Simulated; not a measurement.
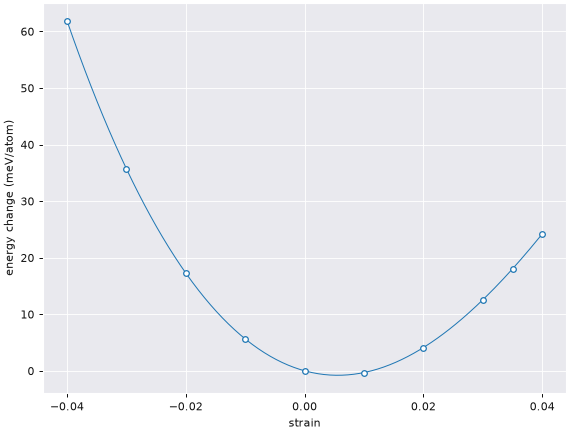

The plot gives the computed energy change against strain.

Method: homogeneous strain of a crystal along one Voigt pattern with engineering shear, fractional coordinates fixed, by plane-wave density functional theory with PAW datasets, free energies less that of the undisturbed cell, pressure positive in compression; scalar-relativistic. Level: PBEsol, no spin polarisation.

Question: For which of these solids was it computed?
A. Ta, Fm-3m (No. 225), 18.2 Å³/atom, strain pattern [0, 0, 1, 0, 0, 0]
B. Al, P6_3/mmc (No. 194), 16.7 Å³/atom, strain pattern [1, 1, 0, 0, 0, 0]
C. TaN, Fm-3m (No. 225), 10.3 Å³/atom, strain pattern [1, 0, 0, 0, 0, 0]

Answer: C, TaN: energy change from −0.31 meV/atom to 61.90 meV/atom. The others give: Ta, energy change from 0 meV/atom to 161 meV/atom; Al, energy change from 0 meV/atom to 287 meV/atom.

For Al, limits of the calculation: reference crystal is not relaxed.

For TaN, limits of the calculation: reference crystal is not relaxed.

Timing: 30 of the runs behind this (PBEsol single point) took 2.4 to 29 s of wall time each (median 18 s), on 1 to 2 threads of various AMD EPYC and Intel Xeon processors. The hosts were shared, and the program was a development build.
